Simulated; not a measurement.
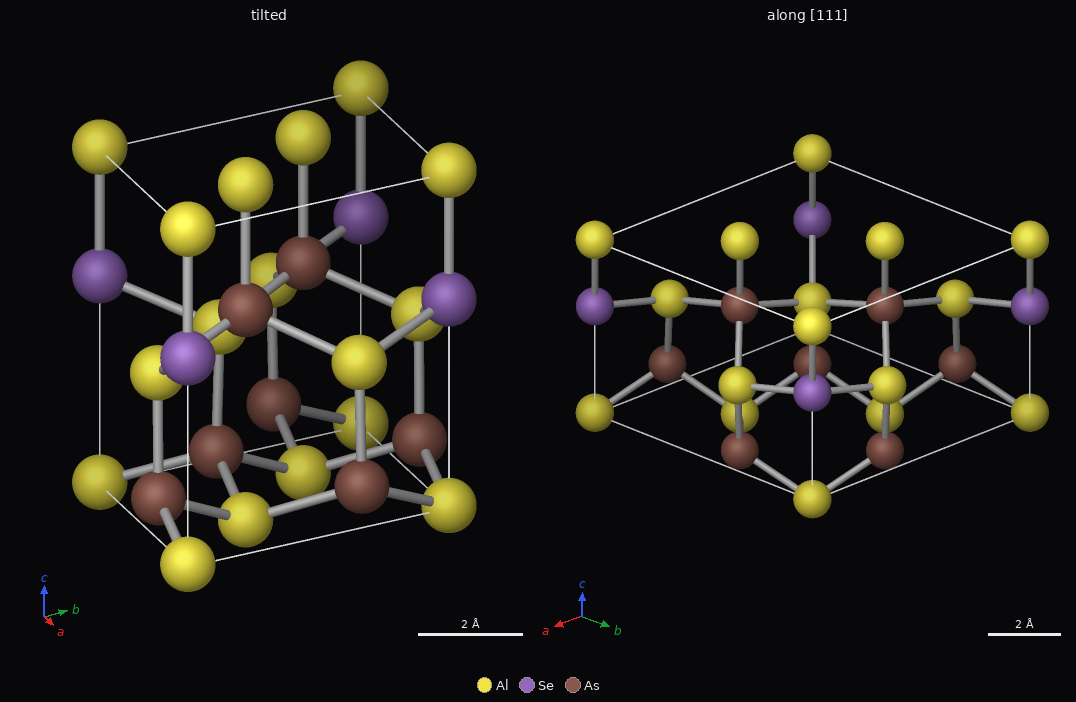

Drawn in the ball-and-stick manner and seen slightly off an axis and along [111]. The frame is the conventional unit cell; atoms at its boundary are shown with their periodic copies. Cell: a = 7.000 Å, b = 7.000 Å, c = 6.641 Å, α = 90.00°, β = 90.00°, γ = 120.00°.

Description:

Its composition is Al$_{6}$As$_{5}$Se. The symmetry is that of P31m (No. 157), on a primitive hexagonal lattice. In the cell are 6 Al, 5 As, 1 Se, which makes 1 formula unit. About every Se there are four Al in a tetrahedral arrangement at about 2.6 Å. Each As atom has four Al in a tetrahedral arrangement at about 2.5 Å around it. Al takes three kinds of site: 1a with three As and one Se in a tetrahedral arrangement (about 2.5 Å to As, 2.6 Å to Se); 2b with four As in a tetrahedral arrangement at about 2.5 Å; 3c with three As and one Se in a tetrahedral arrangement (about 2.5 Å to As, 2.6 Å to Se). The bonds build a three-dimensional framework.

The structure was taken from a structure listed in the Materials Project, repeated into a supercell with a point defect put in. The atoms were relaxed in a fixed cell with DFT PBE, scalar-relativistic, plane waves, PAW.

Cost: the PBE relaxation behind this (12 atoms in its input) took 13 s of wall time on 4 threads of Arm Neoverse N1, with a peak memory of 0.69 GiB. Command: `dft run input.yaml --threads 4 --pin off --max-ram 8192MiB --backend cpu --events-out ev --progress --plain --runs-dir out`. The host was shared, and the program was a development build.
